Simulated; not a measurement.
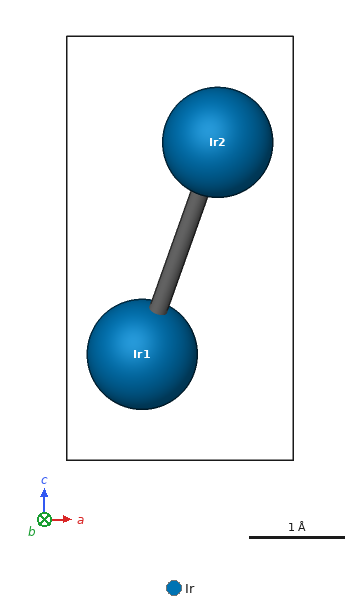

The structure of the first run (ball-and-stick view of the cell of the calculation, along the b axis; atoms are numbered from 1 in the order of the input). An atom can appear more than once, as a periodic image. Near neighbours in the periodic cell (some may lie outside the picture): Ir has 12 Ir at 2.74 to 2.75 Å.

**What a change does: geometry relaxation on Ir**

System: Ir (P6₃/mmc, 2 atoms in the cell).
Method of the first run: Kohn-Sham DFT of a periodic cell, PBE with D3(BJ), built-in PAW, no spin polarisation.

The structure derives from a Materials Project entry. Text and figures count atoms from 1; the logs count them from 0 in places.

The input, the first run:
```yaml
crystal:
  lattice:
    - [2.7513778946, 0.0, 0.0]
    - [-1.3756889473, 2.3827631521, 0.0]
    - [0.0, 0.0, 4.46229]
  atoms:
    - { symbol: Ir, position: [0.3333333333, 0.6666666667, 0.25] }
    - { symbol: Ir, position: [0.6666666667, 0.3333333333, 0.75] }
hamiltonian:
  xc: pbe
  pseudopotentials: { kind: paw }
  dispersion: d3bj
kpoints:
  mp_grid: { grid: [11, 11, 6] }
scf:
  occupations: { method: fermi_dirac, width: 0.05 }
output:
  forces: true
  stress: true
  eigenvalues: true
relax:
  f_tol: 0.01
  max_steps: 40
  cell: { stress_tol: 0.05 }
```

Launched with:
```bash
dft run input.yaml --threads 2 --pin off --max-ram 5632MiB --backend cpu --events-out ev --progress --plain --runs-dir out
```

Hardware: 2 threads of Arm Neoverse V2, 24 GiB of memory available, shared host.

Output, shortened to warnings, some set-up lines, iterations and results (the first run):
```
Basis set: ecut = 420 eV, 573 PW (Γ), exchange–correlation on 40×40×60 points (8 copies of the dense FFT grid, shifted against one another)
Symmetry: 24 space group operations
k-points: 64 of 726
Initial density: superposition of atomic densities (neutral atoms: chi_scale 0, normalization atom), corrected by the library's trained network
[...]
SCF iter   1: F=—  HF=-23871.868553 eV  |F-HF|=—  |Δ(HF+E_count)|=         —  Δρ=9.11e-3  dr2=7.78e-3  ethr=1.77e-3  ⟨swp⟩=4.8  Hψ=5261  notcnv=0
SCF iter   2: F=—  HF=-23871.872199 eV  |F-HF|=—  |Δ(HF+E_count)|=   3.65e-3  Δρ=5.29e-3  dr2=2.76e-3  ethr=2.29e-5  ⟨swp⟩=2.3  Hψ=2269  notcnv=0
SCF iter   3: F=—  HF=-23871.873736 eV  |F-HF|=—  |Δ(HF+E_count)|=   1.54e-3  Δρ=2.90e-4  dr2=7.96e-6  ethr=8.11e-6  ⟨swp⟩=2.0  Hψ=1926  notcnv=0
SCF iter   4: F=—  HF=-23871.873766 eV  |F-HF|=—  |Δ(HF+E_count)|=   2.98e-5  Δρ=4.44e-5  dr2=3.77e-7  ethr=2.34e-8  ⟨swp⟩=2.0  Hψ=1960  notcnv=0
SCF iter   5: F=-23871.873766 eV  HF=-23871.873766 eV  |F-HF|=1.11e-8  |Δ(HF+E_count)|=   9.72e-8  Δρ=1.06e-5  dr2=1.90e-8  ethr=1.11e-9  ⟨swp⟩=2.0  Hψ=2195  notcnv=0
[... 47 lines ...]
SCF iter   5: F=-23871.897536 eV  HF=-23871.897536 eV  |F-HF|=7.28e-12  |Δ(HF+E_count)|=  3.64e-12  Δρ=4.19e-8  dr2=2.35e-13  ethr=1.00e-12  ⟨swp⟩=1.0  Hψ=1344  notcnv=0
SCF iter   6: F=-23871.897536 eV  HF=-23871.897536 eV  |F-HF|=1.09e-11  |Δ(HF+E_count)|=  7.28e-12  Δρ=9.49e-9  dr2=1.68e-14  ethr=1.00e-12  ⟨swp⟩=1.0  Hψ=1344  notcnv=0
SCF iter   7: F=-23871.897536 eV  HF=-23871.897536 eV  |F-HF|=3.64e-12  |Δ(HF+E_count)|=  3.64e-12  Δρ=3.28e-9  dr2=1.70e-15  ethr=1.00e-12  ⟨swp⟩=2.0  Hψ=3744  notcnv=0
SCF 7 converged in 7 iterations: F = -23871.897536 eV  dr2 = 1.70e-15
relax step   7: F+E_penalty+E_count = -23871.89753570 eV  Δ(F+E_penalty+E_count) = -2.474e-6 eV  max|allowed force component| = 7.864e-17 eV/Å  Δτ_max = 0.0000 Å  P = +0.000 …
basis re-selected at this cell: Δ(F+E_penalty+E_count) = -2.474e-6 eV, ΔP = -0.000 GPa vs the last step (what re-selecting the basis moved, of the pressure what is left beyond the Pulay correction that the steps carried, after the strain that the cell walked since its last selection, with what the …
SCF converged after 7 iterations
Free energy (F): -23871.897536 eV
Harris-Foulkes:  -23871.897536 eV  (|F-HF|=3.64e-12)
Internal energy: -23871.873070 eV  (E = F + TS)
E sigma→0 (E₀):  -23871.885303 eV
Entropy (-TS):   -0.024466 eV (-12.233 meV/atom)
Fermi energy:    25.735315 eV
--- Per-component energies (eV) ---
  E_band       = -169.997220
  E_kinetic    = 1246.876729
  E_local      = -2142.272074  (includes V_loc(G=0)·N_el)
  E_nonlocal   = 145.194365
  E_hartree    = 822.341938
  E_xc         = -536.311416
  E_vxc        = -600.708867  (∫ρ·V_xc dr)
  E_paw        = -18446.859805  (= ΣΔE_a)
  E_vpaw       = -463.771359  (= ΣTr[D̂ρ^β])
  E_aug_tail   = 0.000108  (compensation charges beyond the density's cutoff)
  E_ewald      = -4959.381613
  E_disp       = -1.461302  (pairwise vdW)
  E_smearing   = -0.024466  (= −TS)
  E_closure    = 0.000000  (closes the sum)
  Σ components = -23871.897536   (vs F -23871.897536, Δ=0.00e0)
--- Forces (eV/Å), atoms counted from 1 ---
  atom   1  Ir     0.00000000     0.00000000     0.00000000
  atom   2  Ir    -0.00000000    -0.00000000     0.00000000
  max |Σ_I F_I| component: 1.85e-17 eV/Å
--- Stress (GPa, compression-positive) ---
        0.000824      -0.000000       0.000000
        0.000000       0.000824       0.000000
        0.000000       0.000000      -0.001362
  P = ⅓ Tr σ = 0.0001 GPa (0.001 kbar)
--- Relaxed structure (5 steps of the walk, 4 accepted, 2 SCFs on fresh bases) ---
  F+E_penalty+E_count = -23871.89753570 eV   max|allowed force component| = 7.864e-17 eV/Å   (the final SCF, on the basis selected at the relaxed cell)
  cell:  # Å, volume = 28.4675 Å³
    - [2.726956967686365, 0.0, 0.0]
    - [-1.3634784838431826, 2.361614009043373, 0.0]
    - [0.0, 0.0, 4.4204057945718755]
  atoms:
    - { symbol: Ir, position: [0.33333333333333337, 0.6666666666666667, 0.25] }
    - { symbol: Ir, position: [0.6666666666666667, 0.33333333333333337, 0.75] }
```

The input of the second run differs as follows (lines with − go, lines with + come):
```diff
-  dispersion: d3bj
```

How does the second run compare with the first run?

The total energies belong to different models, so their difference says nothing on which is more stable or more accurate. The volume per atom goes from 14.23 to 14.57 Å³. The SCF takes 31 iterations over all geometry steps against 43.

Output, shortened to warnings, some set-up lines, iterations and results (the second run):
```
Basis set: ecut = 420 eV, 573 PW (Γ), exchange–correlation on 40×40×60 points (8 copies of the dense FFT grid, shifted against one another)
Symmetry: 24 space group operations
k-points: 64 of 726
Initial density: superposition of atomic densities (neutral atoms: chi_scale 0, normalization atom), corrected by the library's trained network
[...]
SCF iter   1: F=—  HF=-23870.448175 eV  |F-HF|=—  |Δ(HF+E_count)|=         —  Δρ=9.11e-3  dr2=7.78e-3  ethr=1.77e-3  ⟨swp⟩=4.8  Hψ=5261  notcnv=0
SCF iter   2: F=—  HF=-23870.451821 eV  |F-HF|=—  |Δ(HF+E_count)|=   3.65e-3  Δρ=5.29e-3  dr2=2.76e-3  ethr=2.29e-5  ⟨swp⟩=2.3  Hψ=2269  notcnv=0
SCF iter   3: F=—  HF=-23870.453358 eV  |F-HF|=—  |Δ(HF+E_count)|=   1.54e-3  Δρ=2.90e-4  dr2=7.96e-6  ethr=8.11e-6  ⟨swp⟩=2.0  Hψ=1926  notcnv=0
SCF iter   4: F=—  HF=-23870.453387 eV  |F-HF|=—  |Δ(HF+E_count)|=   2.98e-5  Δρ=4.44e-5  dr2=3.77e-7  ethr=2.34e-8  ⟨swp⟩=2.0  Hψ=1960  notcnv=0
SCF iter   5: F=-23870.453387 eV  HF=-23870.453387 eV  |F-HF|=1.11e-8  |Δ(HF+E_count)|=   9.72e-8  Δρ=1.06e-5  dr2=1.90e-8  ethr=1.11e-9  ⟨swp⟩=2.0  Hψ=2195  notcnv=0
[... 31 lines ...]
SCF iter   5: F=-23870.453873 eV  HF=-23870.453873 eV  |F-HF|=0.00e0  |Δ(HF+E_count)|=  1.82e-11  Δρ=2.21e-8  dr2=6.58e-14  ethr=1.00e-12  ⟨swp⟩=1.0  Hψ=1344  notcnv=0
SCF iter   6: F=-23870.453873 eV  HF=-23870.453873 eV  |F-HF|=0.00e0  |Δ(HF+E_count)|=    0.00e0  Δρ=2.71e-9  dr2=1.10e-15  ethr=1.00e-12  ⟨swp⟩=1.0  Hψ=1344  notcnv=0
SCF iter   7: F=-23870.453873 eV  HF=-23870.453873 eV  |F-HF|=1.46e-11  |Δ(HF+E_count)|=  7.28e-12  Δρ=5.89e-10  dr2=8.83e-17  ethr=1.00e-12  ⟨swp⟩=2.0  Hψ=3601  notcnv=0
SCF 5 converged in 7 iterations: F = -23870.453873 eV  dr2 = 8.83e-17
relax step   5: F+E_penalty+E_count = -23870.45387280 eV  Δ(F+E_penalty+E_count) = +5.684e-5 eV  max|allowed force component| = 8.327e-17 eV/Å  Δτ_max = 0.0000 Å  P = +0.010 …
basis re-selected at this cell: Δ(F+E_penalty+E_count) = +5.684e-5 eV, ΔP = +0.004 GPa vs the last step (what re-selecting the basis moved, of the pressure what is left beyond the Pulay correction that the steps carried, after the strain that the cell walked since its last selection, with what the …
SCF converged after 7 iterations
Free energy (F): -23870.453873 eV
Harris-Foulkes:  -23870.453873 eV  (|F-HF|=1.46e-11)
Internal energy: -23870.428424 eV  (E = F + TS)
E sigma→0 (E₀):  -23870.441149 eV
Entropy (-TS):   -0.025448 eV (-12.724 meV/atom)
Fermi energy:    24.984651 eV
--- Per-component energies (eV) ---
  E_band       = -191.833633
  E_kinetic    = 1244.757806
  E_local      = -2196.043615  (includes V_loc(G=0)·N_el)
  E_nonlocal   = 145.057756
  E_hartree    = 838.764032
  E_xc         = -535.503128
  E_vxc        = -599.612603  (∫ρ·V_xc dr)
  E_paw        = -18446.659079  (= ΣΔE_a)
  E_vpaw       = -463.521151  (= ΣTr[D̂ρ^β])
  E_aug_tail   = 0.000111  (compensation charges beyond the density's cutoff)
  E_ewald      = -4920.802306
  E_smearing   = -0.025448  (= −TS)
  E_closure    = 0.000000  (closes the sum)
  Σ components = -23870.453873   (vs F -23870.453873, Δ=0.00e0)
--- Forces (eV/Å), atoms counted from 1 ---
  atom   1  Ir     0.00000000    -0.00000000     0.00000000
  atom   2  Ir    -0.00000000     0.00000000     0.00000000
  max |Σ_I F_I| component: 1.85e-17 eV/Å
--- Stress (GPa, compression-positive) ---
        0.020428       0.000000      -0.000000
        0.000000       0.020428       0.000000
       -0.000000       0.000000      -0.012136
  P = ⅓ Tr σ = 0.0096 GPa (0.096 kbar)
--- Relaxed structure (4 steps of the walk, 3 accepted, 1 SCFs on fresh bases) ---
  F+E_penalty+E_count = -23870.45387280 eV   max|allowed force component| = 8.327e-17 eV/Å   (the final SCF, on the basis selected at the relaxed cell)
  cell:  # Å, volume = 29.1422 Å³
    - [2.7488769551968053, 0.0, 0.0]
    - [-1.3744384775984027, 2.3805972750780517, 0.0]
    - [0.0, 0.0, 4.453289632458726]
  atoms:
    - { symbol: Ir, position: [0.3333333333333333, 0.6666666666666666, 0.25] }
    - { symbol: Ir, position: [0.6666666666666666, 0.3333333333333333, 0.75] }
```

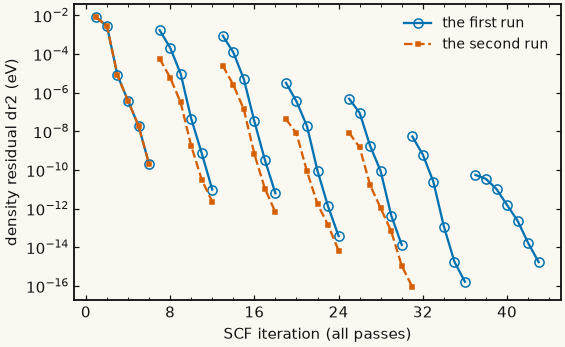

Convergence of the two runs: density residual dr2 against the SCF iteration. A break in a curve parts two SCF passes. The first run takes 43 iterations in all, and the second run takes 31.

The two runs side by side:

| quantity | the first run | the second run |
| --- | --- | --- |
| outcome | converged | converged |
| free energy per atom (eV) | −11935.9488 | −11935.2269 |
| energy per atom, smearing taken to zero (eV) | −11935.9427 | −11935.2206 |
| gap on the mesh (eV) | 0.00 | 0.00 |
| pressure (GPa) | 0.00 | 0.01 |
| volume per atom (Å³) | 14.23 | 14.57 |
| largest force (eV/Å) | 0.000 | 0.000 |
| SCF iterations | 43 | 31 |
| irreducible k-points | 64 | 64 |
| wall time (shared host) | 6.5 s | 4.9 s |

For both runs: Spin–orbit coupling is left out, which matters for Ir.
